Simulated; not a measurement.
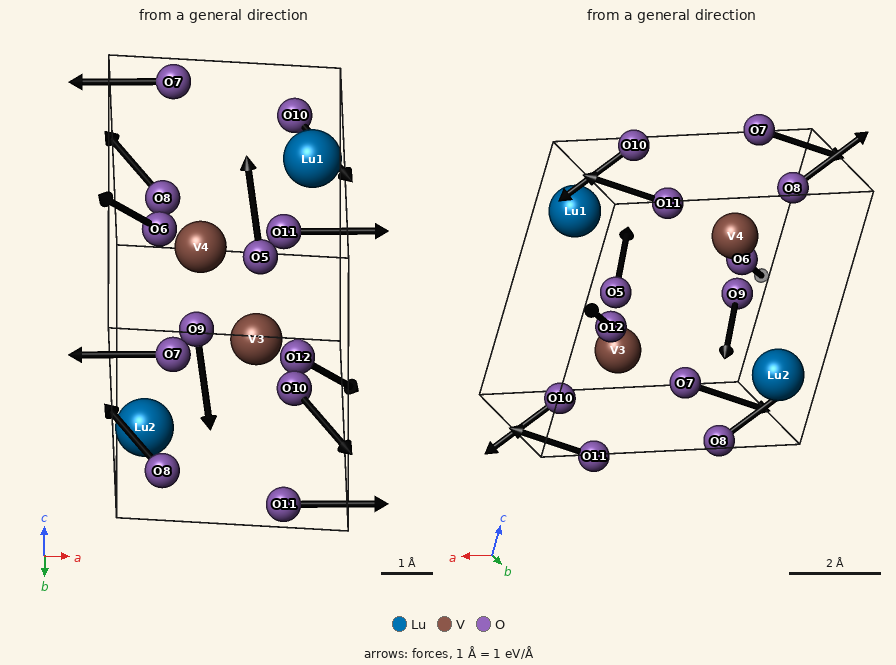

Shown here is a spheres-only view of the crystal, taken from two general directions. The simulation cell is drawn as a box. The arrows are the computed forces on the atoms.

System: LuVO4. The calculation used DFT, PAW plane waves, PBE+U, with E_cut = 420 eV, Brillouin-zone sampling on a 4×4×4 mesh, Fermi-Dirac smearing of 0.1 eV, U_eff = 1.18 eV on V d, collinear spins.

Q: Could this be the end point of a relaxation?

A: No. The atoms still feel forces of up to about 1.8 eV/Å, far above a usual threshold of 0.01 to 0.03 eV/Å.

What is drawn is a measured structure from the Crystallography Open Database, scaled to 98.9 % of the listed volume; it hasn't been relaxed. The program was used for an electronic-structure calculation on it.

Timing: the run behind this (12 atoms in its input) took 64 s on 2 threads (processor not recorded). The program was a development build.
